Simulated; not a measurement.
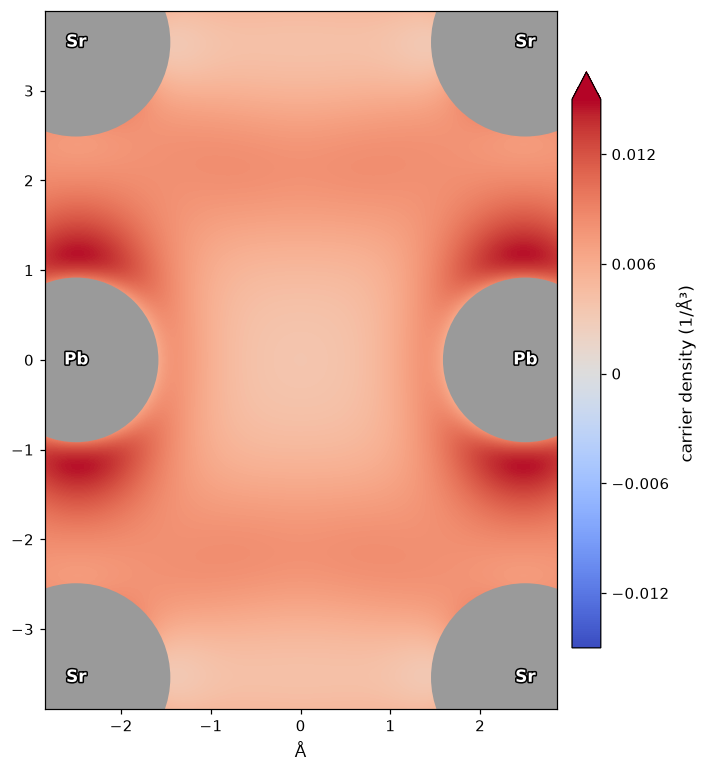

Figure 1: SrPb3. Where the hole sits when 0.5 electron is taken from the 4-atom cell of the calculation (uniform compensating background, atoms fixed); the change of density for each carrier, counted positive where the carrier is: a map on the (110) plane of the conventional cell, with grey discs over the atomic cores. Cores are masked to 1.0 Å (Sr) and 0.9 Å (Pb).

Space group Pm-3m. The cell comes from a database of computed structures, not from a measurement.

Computed with DFT PBE, scalar-relativistic, plane waves, PAW.

Core electrons are frozen (PAW), so the fields are smoothed inside the atomic spheres.

**Where does the doped charge go?**

The hole is spread through the whole cell, and no element is preferred much beyond its share of the volume; the electrons' screening of the uniform background evens it out.
- Over the whole cell, outside the cores, it is densest 1.3 Å from a lead nucleus.
- The counter-flow of charge adds up to under 0.1 e for each carrier.
- These are shares of the net change, screening included; the states that take the carrier can be more concentrated.
- This is very heavy doping, far beyond the dilute limit.

Run times: 35 s (hole) and 38 s (base cell), on 1 thread of Arm Neoverse N1, on a shared host.
